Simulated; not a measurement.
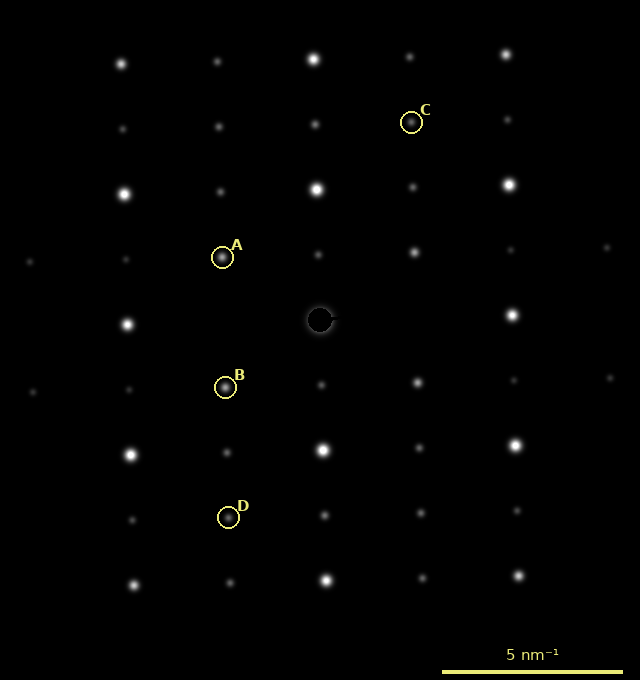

Simulated selected-area electron diffraction pattern (100 kV, kinematic approximation, thin crystal, B = 0.5 Å² for all atoms). The zone axis points towards the electron source and the pattern is seen from the source side.

The sample is AgO, space group P2_1/c (No. 14), a = 5.75 Å, b = 3.73 Å, c = 5.59 Å, β = 106.80°. Structure: the geometry relaxed with the program, DFT PBE, scalar-relativistic, plane waves, PAW.

```
Ag O
1.0
     5.75067    0.00000    0.00000
     0.00000    3.72951    0.00000
    -1.61668    0.00000    5.35444
Ag O
4 4
Direct
  0.00000 0.00000 0.00000
  0.00000 0.50000 0.50000
  0.50000 0.00000 0.50000
  0.50000 0.50000 0.00000
  0.29282 0.31567 0.21843
  0.70718 0.81567 0.28157
  0.70718 0.68433 0.78157
  0.29282 0.18433 0.71843
```

Spot A is indexed -1 -1 0 and spot B 1 -1 0.

> Give hkl for C, D.

C = A − 2B = -3 1 0 (d = 1.647 Å). D = −A + 2B = 3 -1 0 (d = 1.647 Å).

> Give [uvw].

The cross product of A and B is parallel to [001]; every spot obeys hu + kv + lw = 0.

The PBE cell relaxation behind this (8 atoms in its input) took 82 s of wall time on 8 threads (processor not recorded). Command: `dft run input.yaml --threads 8 --pin off --max-ram 12288MiB --backend cpu --events-out ev --progress --plain --runs-dir out`. The program was a development build.
